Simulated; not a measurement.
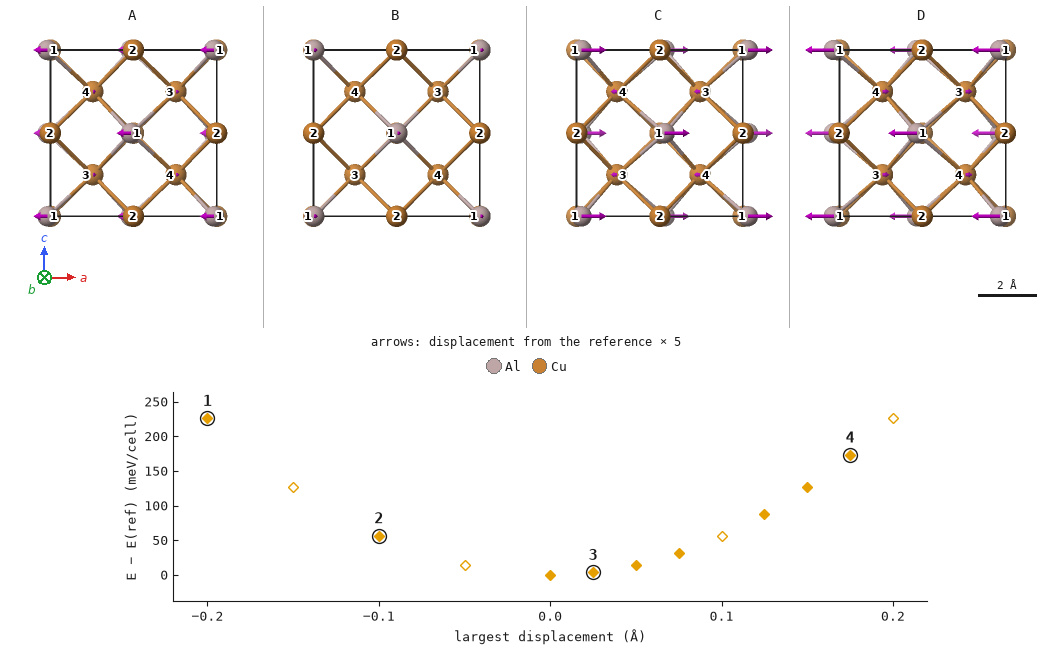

A scan of a crystal of AlCu3 (Fm-3m): a normal mode at the zone centre (one arbitrary combination within a set of 3 degenerate modes) is frozen in with the cell fixed, the amplitude being the largest displacement of an atom. The frames are shuffled; the numbered points of the plot belong to them. Hollow markers are points alike by symmetry, not computed again. A ball-and-stick model of the conventional cell (4 times the calculation's cell), seen along the b axis. Purple arrows: displacements from the reference. Lengths and directions refer to the drawn axes.

All numbers below come from an electronic-structure code, DFT PBEsol, scalar-relativistic, plane waves, PAW. Settings: plane-wave cutoff 420 eV; k-point mesh 14 × 14 × 14; occupations gaussian; smearing width 0.15 eV; no spin polarisation. Energies (free energies at the smearing named) are counted from the relaxed crystal.

### Match the frames to the points.

Point 1 is frame D (the amplitude −0.20 Å, 225.9 meV/cell); 2 is frame A (the amplitude −0.10 Å, 56.5 meV/cell); 3 is frame B (the amplitude 0.025 Å, 3.5 meV/cell); 4 is frame C (the amplitude 0.175 Å, 173.0 meV/cell). The harmonic wavenumber of the mode is 297 cm⁻¹, a stable vibration. Of the computed points the lowest is at the amplitude 0.00 Å, 0.0 meV/cell. At the ends of the scan the energy is 225.9 meV/cell (−0.20 Å) and 225.9 meV/cell (0.20 Å). The well is symmetric. At the highest point the shortest interatomic distance is 2.36 Å, against 2.50 Å in the reference.

Wall-clock times, where recorded: PBEsol single point (9 runs, 4 atoms), 2.9 to 11 s each; PBEsol phonon run, 34 s. They ran on 2 threads of Intel Xeon 6975P-C (Granite Rapids). Launch command: `dft run input.yaml --threads 2 --pin off --max-ram 5120MiB --backend cpu --events-out ev --progress --plain --runs-dir out`. The times give a sense of scale, and aren't a controlled comparison. The hosts were shared with other jobs. The program was a development build.
